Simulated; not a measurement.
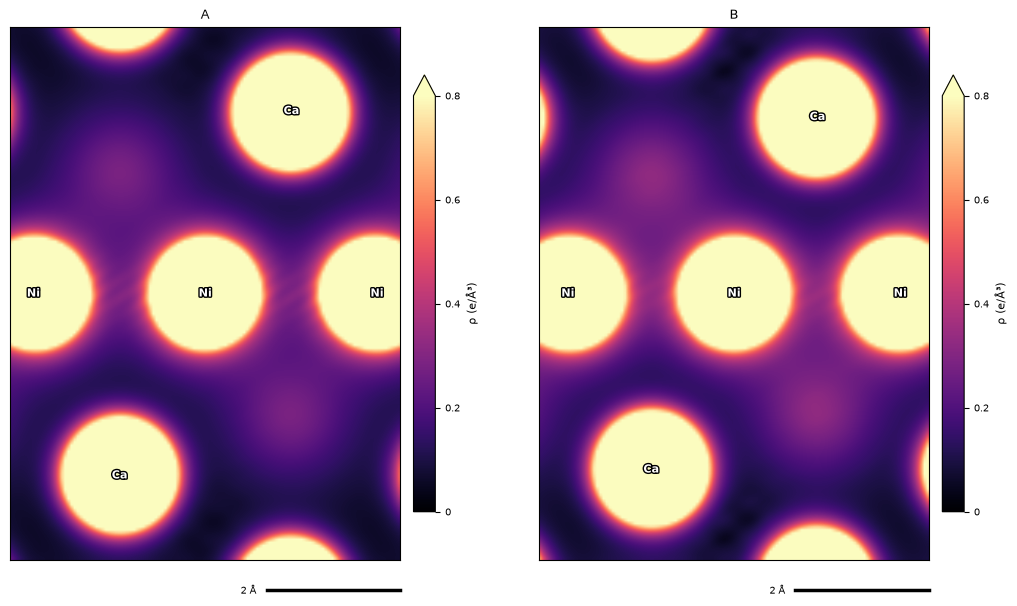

CaNi$_{2}$. The valence pseudo-density of two cells that differ in size, on the (011̄) plane of each (indices in the axes of the calculation cell), at one length scale and on one colour scale: A has 16.0 Å³ an atom and B 14.5.

Level of theory: Kohn-Sham DFT of a periodic cell, BLYP with D3(BJ), built-in PAW.

In a PAW calculation such maps are meaningful between the atoms, not at the nuclei.

The larger cell:

```
Ni Ca
1.0
     0.00000    3.63254    3.63254
     3.63254    0.00000    3.63254
     3.63254    3.63254    0.00000
Ni Ca
4 2
Direct
  0.12500 0.12500 0.62500
  0.12500 0.62500 0.12500
  0.62500 0.12500 0.12500
  0.12500 0.12500 0.12500
  0.75000 0.75000 0.75000
  0.50000 0.50000 0.50000
```

The smaller cell: a = 4.970 Å, b = 4.970 Å, c = 4.970 Å, α = 60.00°, β = 60.00°, γ = 60.00°.

> What does the compression do to the bonding and the properties?

From the larger cell to the smaller, Ca–Ni goes from 3.01 to 2.91 Å, and the density at its midpoint from 0.13 to 0.15 e/Å³; Ni–Ni goes from 2.57 to 2.49 Å, and the density at its midpoint from 0.3 to 0.33 e/Å³; the pressure goes from −9 to 0.0 GPa.

Cost: two timed runs behind this (BLYP+D3(BJ) single point; inputs of 6 atoms) took 8.9 s of wall time each, on 2 threads of Intel Xeon 6975P-C (Granite Rapids). Launch command: `dft run input.yaml --threads 2 --pin off --max-ram 5120MiB --backend cpu --events-out ev --progress --plain --runs-dir out`. The hosts were shared with other jobs. The program was a development build.
